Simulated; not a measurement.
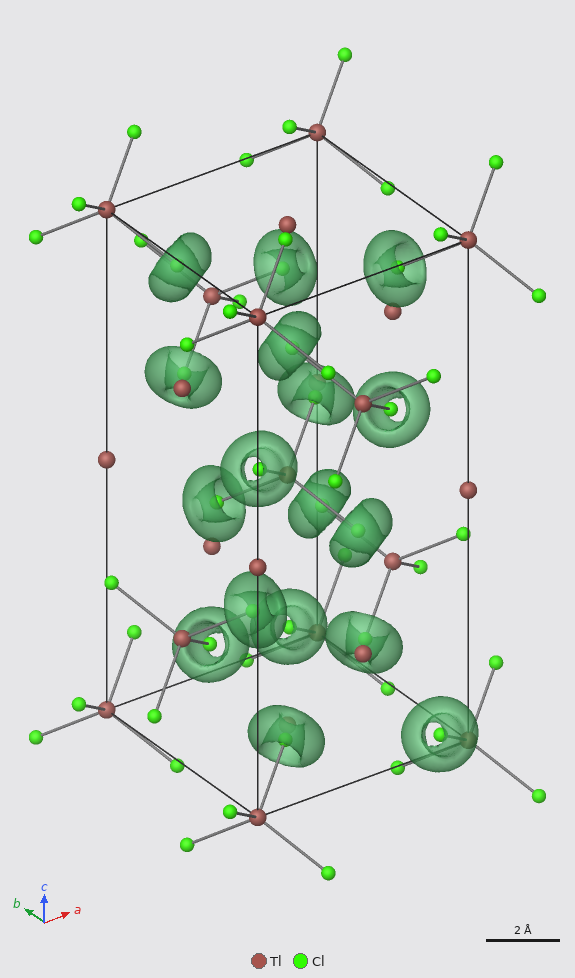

The picture shows: TlCl₂. Isosurface of the ELF at 0.85 (green), seen at an oblique angle. Only the valence region is drawn (cores and ρ < 0.01 e/Å³ removed). Sticks mark near contacts.

Space group I4₁/a; a cell that goes back to a database of computed crystals (as listed there, or changed since), not necessarily the ambient phase; started from the database_88 prototype, which need not be the ambient phase.

Computed with an electronic-structure code, DFT PBE, scalar-relativistic, plane waves, PAW.

In a PAW calculation such maps are meaningful between the atoms, not at the nuclei.

The calculation's input:

```
crystal:
  lattice:
    - [-3.5811608219, 3.5811608219, 8.0373159963]
    - [3.5811608219, -3.5811608219, 8.0373159963]
    - [3.5811608219, 3.5811608219, -8.0373159963]
  atoms:
    - { symbol: Tl, position: [0.25, 0.75, 0.5] }
    - { symbol: Tl, position: [0.5, 0.5, 0.0] }
    - { symbol: Tl, position: [0.75, 0.25, 0.5] }
    - { symbol: Tl, position: [0.0, 0.0, 0.0] }
    - { symbol: Cl, position: [0.8260291018, 0.4124748618, 0.9048687015] }
    - { symbol: Cl, position: [0.1624748618, 0.7576061603, 0.0864457599] }
    - { symbol: Cl, position: [0.6711604004, 0.0760291018, 0.9135542401] }
    - { symbol: Cl, position: [0.5076061603, 0.9211604004, 0.0951312985] }
    - { symbol: Cl, position: [0.2423938397, 0.3288395996, 0.4048687015] }
    - { symbol: Cl, position: [0.0788395996, 0.1739708982, 0.5864457599] }
    - { symbol: Cl, position: [0.5875251382, 0.4923938397, 0.4135542401] }
    - { symbol: Cl, position: [0.9239708982, 0.8375251382, 0.5951312985] }
basis:
  ecutwfc: 420
kpoints:
  mp_grid: { grid: [6, 6, 6] }
hamiltonian:
  xc: pbe
scf:
  occupations: { method: gaussian, width: 0.02 }
output:
  forces: true
  stress: true
  eigenvalues: true
  write_density: true
  write_potential: true
  elf: true
  volumetric_format: npy
relax:
  adjacent_minimum: "off"
  f_tol: 0.01
  max_steps: 80
  cell: { stress_tol: 0.05 }
```

Launched as:

```sh
dft run input.yaml --threads 1 --pin off --max-ram 2560MiB --backend cpu --events-out ev --progress --plain --runs-dir out
```

Below, planes, directions and counts refer to the conventional cell (a = 7.16 Å, b = 7.16 Å, c = 16.07 Å, α = 90.00°, β = 90.00°, γ = 90.00°).

The fields are those of the relaxed geometry.

### What do the ELF domains correspond to?

The ELF exceeds this value in 16 regions wrapped around Cl (the valence shell of each), counted in one cell of 24 atoms. Regions shared between cells count once.

Values along some short contacts:
Tl–Cl (2.49 Å): the ELF peaks at about 0.80 in the valence shell of Cl, 0.8 Å from its nucleus, and drops to about 0.20 between the two atoms; no shared electron pair shows on this line.

Timing: the PBE cell relaxation behind this (12 atoms in its input) needed 2.6 min of wall time on one thread of Arm Neoverse V1, with a peak memory of 1 GiB. The host was shared, so the time is rough. The program was a development build.
